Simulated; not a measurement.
## Geometry relaxation of FeSi₂ (part 2 of 2)

FeSi₂ (P4/mmm, 3 atoms in the cell); DFT LDA, scalar-relativistic, plane waves, PAW, no spin polarisation; cutoff 420 eV, 16×16×8 k-mesh, Fermi–Dirac smearing of 0.15 eV. The structure derives from an entry of the Crystallography Open Database. It belongs to a series of runs on one base structure; here: cell and atoms relaxed tightly for response.

Geometry of the input (Å; fractional positions):
```
2.6592  0.0000  0.0000
0.0000  2.6592  0.0000
0.0000  0.0000  5.0670
Fe 0.0000  0.0000  0.0000
Si 0.5000  0.5000  0.2714
Si 0.5000  0.5000  0.7286
```

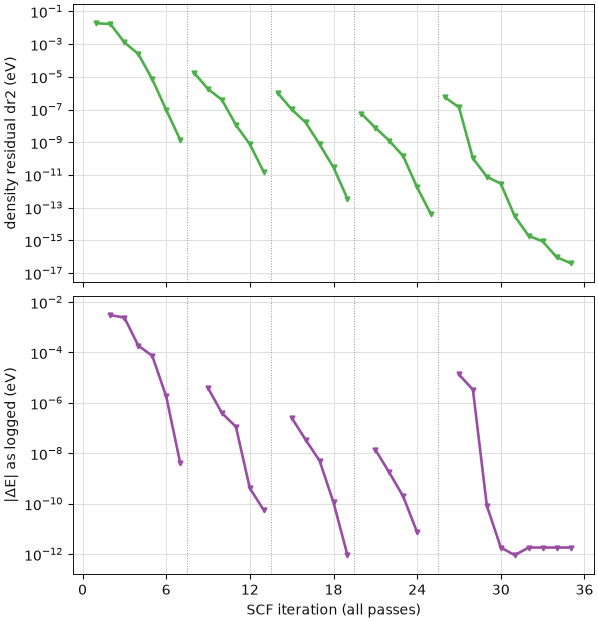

Convergence of the self-consistent field: density residual dr2 and size of the energy change against the SCF iteration. The dotted lines part the SCF passes of the relaxation: geometry steps, rejected trials and re-solves on a re-selected basis. The 5 passes take 6 to 10 iterations each, 35 in all.

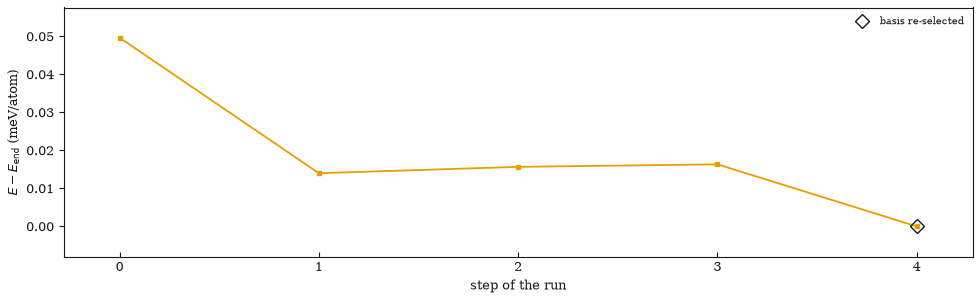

Progress of the relaxation, step by step (the first geometry is step 0 here and step 1 in the log). The energy falls by next to nothing (0.0 meV per atom) in 3 geometry steps. The largest force component goes from 0.036 to under 0.0001 eV/Å. The pressure goes from 0.29 to 0.00 GPa. The atoms keep their places relative to the cell (all moves are under 0.005 Å). A last SCF at the same geometry on a re-selected plane-wave basis shifts the energy by next to nothing (0.0 meV per atom).

```
basis re-selected at this cell: Δ(F+E_penalty+E_count) = -4.883e-5 eV, ΔP = +0.002 GPa vs the last step (what re-selecting the basis moved, of the pressure what is left beyond the Pulay correction that the steps carried, after the strain that the cell walked since its last selection, with what the two solves' SCF thresholds leave and, on support functions, any second-order correction that the steps lacked; it is no measure of the basis error at this ecutwfc). This SCF's stress stands 6.36e-3 GPa from its target on what of the cell is left free (relax.cell.stress_tol is 1.00e-2 GPa) and its largest allowed force component is 9.83e-5 eV/Å (relax.f_tol is 1.00e-3 eV/Å): within both
SCF converged after 10 iterations
Free energy (F): -5638.944401 eV
Harris-Foulkes:  -5638.944401 eV  (|F-HF|=9.09e-13)
Internal energy: -5638.863461 eV  (E = F + TS)
E sigma→0 (E₀):  -5638.903931 eV
Entropy (-TS):   -0.080940 eV (-26.980 meV/atom)
Fermi energy:    14.513563 eV
--- Per-component energies (eV) ---
  E_band       = -215.849758
  E_kinetic    = 451.269259
  E_local      = -3495.606135  (includes V_loc(G=0)·N_el)
  E_nonlocal   = 269.457015
  E_hartree    = 1558.258239
  E_xc         = -233.910417
  E_vxc        = -255.285136  (∫ρ·V_xc dr)
  E_paw        = -2276.447883  (= ΣΔE_a)
  E_vpaw       = -302.202082  (= ΣTr[D̂ρ^β])
  E_aug_tail   = 0.000843  (compensation charges beyond the density's cutoff)
  E_ewald      = -1912.454579
  E_core_change = 0.570197  (= ΣΔE_core)
  E_smearing   = -0.080940  (= −TS)
  E_closure    = -0.000000  (closes the sum)
  Σ components = -5638.944401   (vs F -5638.944401, Δ=0.00e0)
--- Forces (eV/Å), atoms counted from 1 ---
  atom   1  Fe     0.00000000     0.00000000     0.00000000
  atom   2  Si     0.00000000     0.00000000     0.00009826
  atom   3  Si     0.00000000     0.00000000    -0.00009826
  max |Σ_I F_I| component: 1.39e-17 eV/Å
--- Stress (GPa, compression-positive) ---
        0.001368       0.000000       0.000000
        0.000000       0.001368       0.000000
        0.000000       0.000000       0.006365
  P = ⅓ Tr σ = 0.0030 GPa (0.030 kbar)
--- Band table (eV; the first three rows and the last of 225) ---
  k-point 0: bands = ["-71.7727", "-38.2831", "-38.2831", "-38.1659", "0.4316", "5.3507", "6.4654", "10.8242", "12.8666", "13.0067", "13.0067", "13.9394", "19.1890", "19.1890", "21.2601", "21.8055"]
  k-point 1: bands = ["-71.7727", "-38.2831", "-38.2831", "-38.1659", "0.5210", "4.5879", "7.3158", "10.8270", "12.8328", "12.9996", "12.9996", "13.9395", "19.2914", "19.2914", "20.2416", "21.6030"]
  k-point 2: bands = ["-71.7727", "-38.2831", "-38.2831", "-38.1659", "0.7875", "3.5656", "8.5707", "10.8339", "12.7104", "12.9830", "12.9830", "13.9397", "18.7888", "19.5871", "19.5871", "21.2781"]
  k-point 224: bands = ["-71.7437", "-38.4182", "-38.4182", "-38.1324", "6.9685", "9.1513", "9.1513", "10.0405", "11.2553", "11.2553", "12.7147", "14.7422", "14.9807", "14.9807", "15.7357", "17.6116"]
--- Relaxed structure (4 steps of the walk, 4 accepted, 1 SCFs on fresh bases) ---
  F+E_penalty+E_count = -5638.94440098 eV   max|allowed force component| = 9.826e-5 eV/Å   (the final SCF, on the basis selected at the relaxed cell)
  cell:  # Å, volume = 35.8965 Å³
    - [2.6620591416936157, -1.9418619117882897e-35, 0.0]
    - [-1.9418619117882897e-35, 2.6620591416936157, 0.0]
    - [0.0, 0.0, 5.0654379235671305]
  atoms:
    - { symbol: Fe, position: [3.7721501674308146e-37, -4.715187709288513e-38, 4.457817520074301e-22] }
    - { symbol: Si, position: [0.5, 0.5, 0.2710623480669998] }
    - { symbol: Si, position: [0.5, 0.5, 0.7289376519330002] }
```

**Trajectory as extended XYZ (Å, eV, eV/Å), 5 frames, from step=1 to step=5**
```
3
Lattice="2.6592 0.0000 0.0000 0.0000 2.6592 0.0000 0.0000 0.0000 5.0670" Properties=species:S:1:pos:R:3:forces:R:3 step=1 energy=-5638.94425 pressure_GPa=0.29
Fe    0.0000    0.0000    0.0000    0.0000   0.0000   0.0000
Si    1.3296    1.3296    1.3751    0.0000   0.0000  -0.0356
Si    1.3296    1.3296    3.6919    0.0000   0.0000   0.0356
3
Lattice="2.6616 0.0000 0.0000 0.0000 2.6616 0.0000 0.0000 0.0000 5.0650" Properties=species:S:1:pos:R:3:forces:R:3 step=2 energy=-5638.94436 pressure_GPa=0.09
Fe    0.0000    0.0000    0.0000    0.0000   0.0000   0.0000
Si    1.3308    1.3308    1.3731    0.0000   0.0000  -0.0037
Si    1.3308    1.3308    3.6918    0.0000   0.0000   0.0037
3
Lattice="2.6620 0.0000 0.0000 0.0000 2.6620 0.0000 0.0000 0.0000 5.0653" Properties=species:S:1:pos:R:3:forces:R:3 step=3 energy=-5638.94435 pressure_GPa=0.02
Fe    0.0000    0.0000    0.0000    0.0000   0.0000   0.0000
Si    1.3310    1.3310    1.3730    0.0000   0.0000   0.0014
Si    1.3310    1.3310    3.6923    0.0000   0.0000  -0.0014
3
Lattice="2.6621 0.0000 0.0000 0.0000 2.6621 0.0000 0.0000 0.0000 5.0654" Properties=species:S:1:pos:R:3:forces:R:3 step=4 energy=-5638.94435 pressure_GPa=0.00
Fe    0.0000    0.0000    0.0000    0.0000   0.0000   0.0000
Si    1.3310    1.3310    1.3730    0.0000   0.0000   0.0001
Si    1.3310    1.3310    3.6924    0.0000   0.0000  -0.0001
3
Lattice="2.6621 0.0000 0.0000 0.0000 2.6621 0.0000 0.0000 0.0000 5.0654" Properties=species:S:1:pos:R:3:forces:R:3 step=5 energy=-5638.94440 pressure_GPa=0.00
Fe    0.0000    0.0000    0.0000    0.0000   0.0000   0.0000
Si    1.3310    1.3310    1.3730    0.0000   0.0000   0.0001
Si    1.3310    1.3310    3.6924    0.0000   0.0000  -0.0001
```

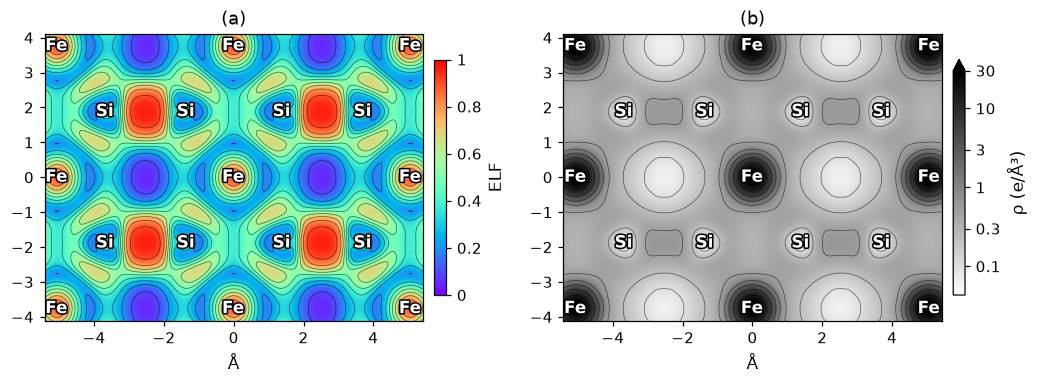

(a) electron localisation function; (b) valence electron density on the (110) plane of the conventional cell. Atoms in the plane: Fe and Si. Fe–Si (2.33 Å): ρ at the midpoint is about 0.48 e/Å³; the ELF is about 0.45 at the midpoint. Away from the nuclei the density in this plane falls to 0.06 e/Å³ at its lowest. The strong features right at Fe lie inside the PAW spheres (semicore, d or f shells) and say nothing about bonding. In a PAW calculation such maps are meaningful between the atoms, not at the nuclei.

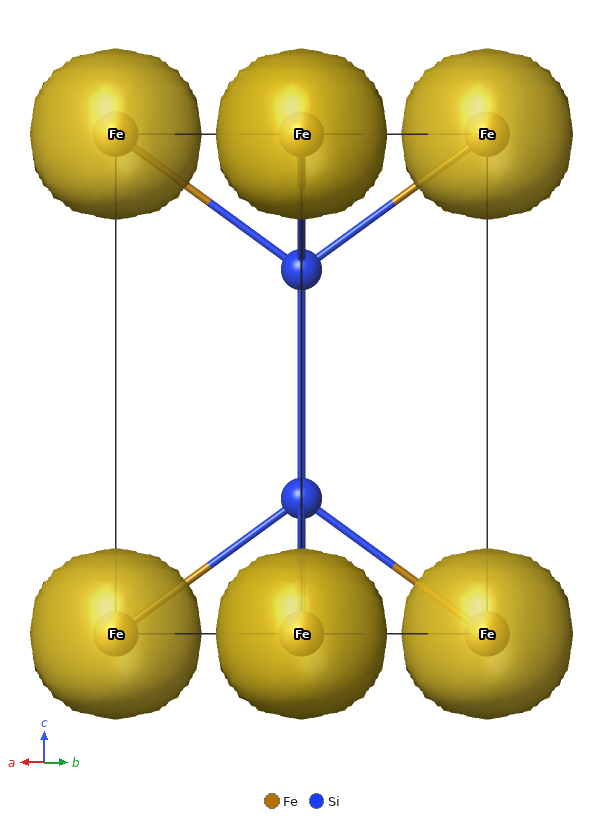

Isosurface of the valence pseudo-density at 0.8 e/Å³ (yellow), seen along [110]. Sticks mark near contacts. The outline is the cell set on symmetry axes. At this value the density breaks into separate islands; it holds about 55 % of the electrons treated as valence (semicore included). It is pinched off along the Si–Si (2.32 Å) and Fe–Si (2.33 Å) contacts. On the grid the lowest density along these lines, outside the cores, is 0.59 e/Å³ (Si–Si, 2.32 Å) and 0.46 e/Å³ (Fe–Si, 2.33 Å).

**Key numbers**

```csv
quantity,value
outcome,converged
space group (tolerance 0.01 Å),P4/mmm (123)
electrons treated,24
free energy,−5638.9444 eV
Fermi energy,14.514 eV
gap on the k-point mesh,none (metallic)
pressure,0.00 GPa
final volume,35.90 Å³
largest force (length of the vector) at the end,under 0.001 eV/Å
final cell,"a = 2.662 Å, b = 2.662 Å, c = 5.065 Å, α = 90.00°, β = 90.00°, γ = 90.00°"
wall time,44 s
peak memory,0.41 GiB
```

Results are sensitive to the k-point mesh. The run has no spin polarisation, so a magnetic state may lie lower.

Hardware: one thread of Arm Neoverse V1. The host was shared with other jobs. The program was a development build.
